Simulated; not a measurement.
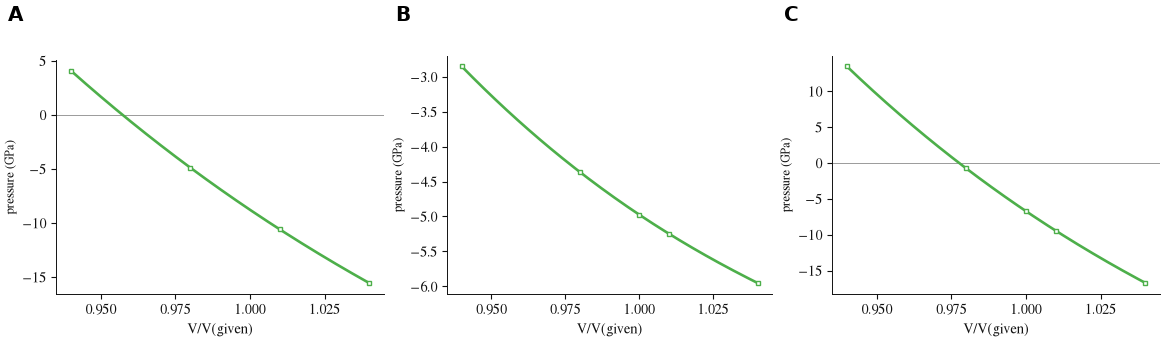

Each panel shows the pressure against V/V(given) for one of these solids: Be₂C, Fm-3m (No. 225), 6.8 Å³/atom; CuI, P6_3mc (No. 186), 28.5 Å³/atom; ZrIr₃, Pm-3m (No. 221), 15.3 Å³/atom.

How it was computed, with an electronic-structure code: periodic Kohn-Sham DFT of a crystal at fixed atoms, scaled to the stated factor times the given cell; pressure positive in compression, energy less spherical unpolarised free atoms. Level: LDA.

Match the panels to the solids.

A is Be₂C (pressure from −15.6 GPa to 4.1 GPa); B is CuI (pressure from −5.952 GPa to −2.850 GPa); C is ZrIr₃ (pressure from −16.7 GPa to 13.5 GPa).

For CuI, limits of the calculation: PAW files made with PBE; field gradient without spin-orbit coupling on heavy atoms; no spin-orbit coupling on heavy atoms; the volumes run don't bracket the minimum of the energy, so any equilibrium value is extrapolated; the atomic fractions, and in a volume scan the shape, are frozen while scaling, which makes layered, chain and framework solids too stiff.

For ZrIr₃, limits of the calculation: PAW files made with PBE; field gradient without spin-orbit coupling on heavy atoms; no gap: field gradients move with the k mesh; no spin-orbit coupling on heavy atoms.

Run times: 14 timed runs behind this (inputs of 3 to 4 atoms) took 3.6 to 80 s of wall time each (median 6.9 s), on one thread of Arm Neoverse V2. Launch command: `dft run input.yaml --threads 1 --pin off --max-ram 4096MiB --backend cpu --events-out ev --progress --plain --runs-dir out`. The hosts were shared with other jobs. The program was a development build.
